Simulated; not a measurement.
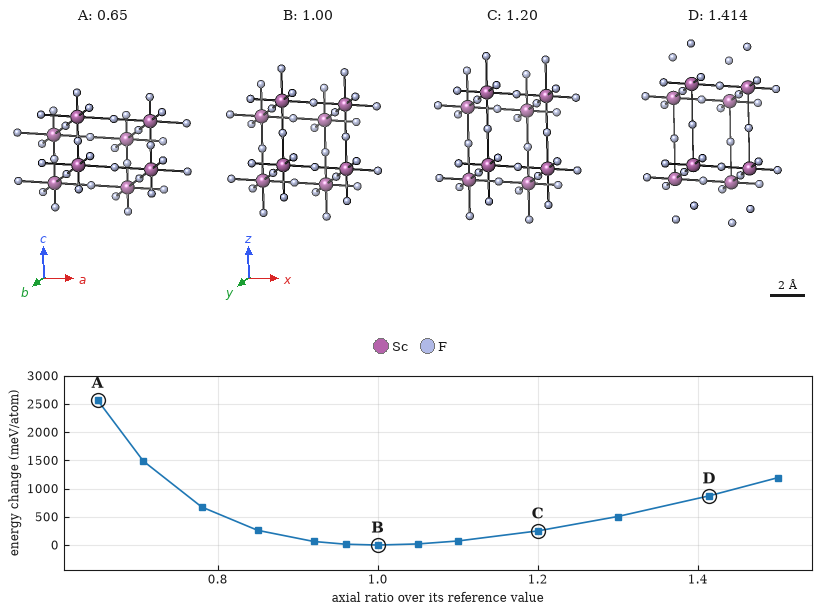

Energy scan for solid ScF$_{3}$ (Pm-3m), in which the ratio of the cell's length along z to its lengths across, counted as 1 for the reference, is changed at fixed volume (a tetragonal or Bain path), with the atoms kept at their fractional coordinates. x, y and z are the Cartesian axes of the input. The lettered frames are marked on the plot. The picture is a ball-and-stick view of the cell of the calculation, seen along the b axis, with a slight tilt.

Level of theory: DFT r2SCAN, scalar-relativistic, plane waves, PAW. (plane-wave cutoff 500 eV; k-point mesh 6 × 6 × 6; occupations gaussian; smearing width 0.05 eV; no spin polarisation). Energies (free energies at the smearing named) are counted from the cell as listed in its source, which wasn't relaxed.

Describe the profile.

The lowest computed point lies at the relative ratio 1.00 (0 meV/atom). The end points stand at 2566 meV/atom (0.65) and 1193 meV/atom (1.50). The unrelaxed reference is under a pressure of 1.4 GPa. The distortion takes the space group from Pm-3m to P4/mmm. At the relative ratio 1.50 the cell of the drawing goes a 4.012 → 3.505 Å, b 4.012 → 3.505 Å, c 4.012 → 5.258 Å.

Run times: 13 of the runs behind this (r2SCAN single point; inputs of 4 atoms) took 5.4 to 11 s of wall time each (median 8.8 s), on one thread of Arm Neoverse V1. Launch command: `dft run input.yaml --threads 1 --pin off --max-ram 2560MiB --backend cpu --events-out ev --progress --plain --runs-dir out`. The hosts were shared, so the times are rough. The program was a development build.
